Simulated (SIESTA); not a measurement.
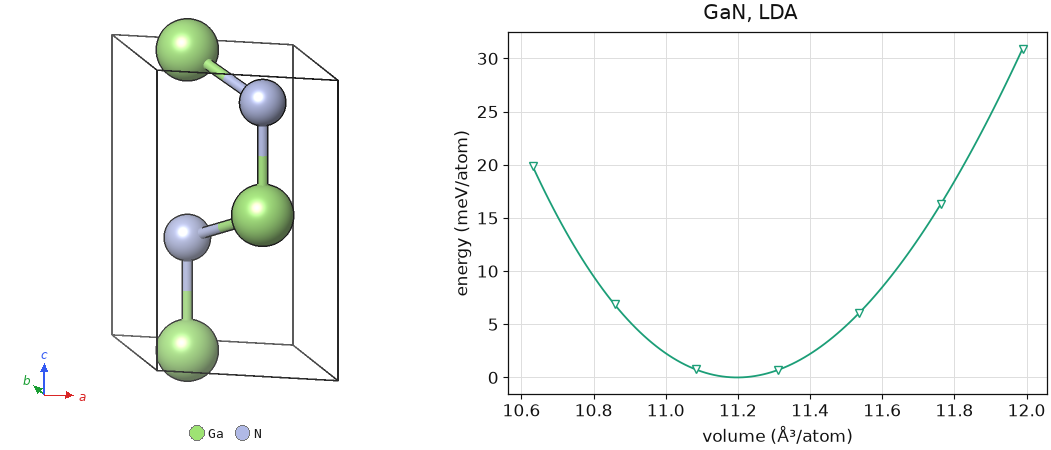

The picture above shows the energy against volume for GaN, space group P6_3mc (No. 186). The conventional cell is drawn beside the plot.

Structure:
```yaml
crystal:
  lattice:
    - [3.18000, 0.00000, 0.00000]
    - [-1.59000, 2.75396, 0.00000]
    - [0.00000, 0.00000, 5.16600]
  atoms:
    - { symbol: Ga, position: [0.66667, 0.33333, 0.50000] }
    - { symbol: Ga, position: [0.33333, 0.66667, 0.00000] }
    - { symbol: N, position: [0.66667, 0.33333, 0.87500] }
    - { symbol: N, position: [0.33333, 0.66667, 0.37500] }
```

How it was computed, with SIESTA 5.4.2: DFT in numerical atomic orbitals with pseudopotentials, no spin polarisation; energies at scaled volumes of the given cell, shape and fractions fixed, counted from the fit's minimum, third-order Birch-Murnaghan fit. Level: LDA.

```tsv
setting	value
k mesh	10×10×5
occupations	Fermi–Dirac
smearing width	0.05 eV
potentials	PseudoDojo 0.4 standard, converted to PSML, two zetas on semicore shells
program settings	basis DZP, mesh cutoff 800 Ry
```

This calculation gives: equilibrium volume 11.20 Å³/atom and bulk modulus 201 GPa.

Now Ga is replaced by Al on all its sites, which gives AlN in the same structure. The second calculation uses k mesh 10×10×6. Predict the effect.

The equilibrium volume falls from 11.20 to 10.26 Å³/atom (−8.4 %) and the bulk modulus rises from 201 to 208 GPa (+3.5 %).

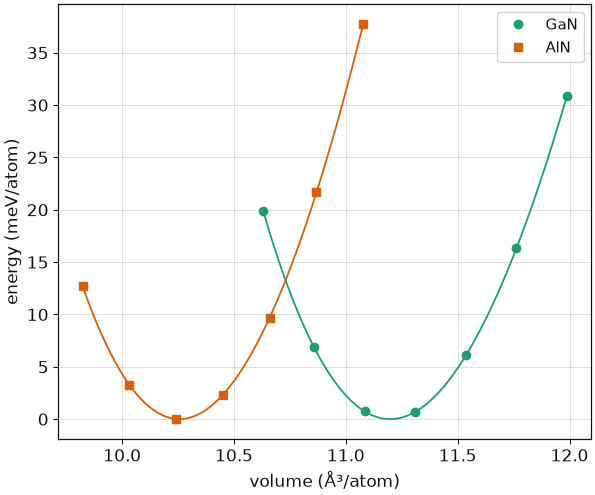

The two results together.

For both, limits of the calculation: mulliken charges of long orbitals; shape and atomic fractions are frozen while scaling, which makes layered, chain and framework solids too stiff.

V0 and the bulk modulus come from third-order Birch–Murnaghan fits.

Wall-clock times with 4 atoms in the input, where recorded: LDA single point (6 runs), 3.6 to 5.6 min each; LDA equation of state (2 runs), 20 to 32 min each. They ran on one thread of AMD EPYC 7R43 (Zen 3) or Intel Xeon Platinum 8488C (Sapphire Rapids). Each time covers all that its run computed. The hosts were shared with other jobs, which can slow a run.
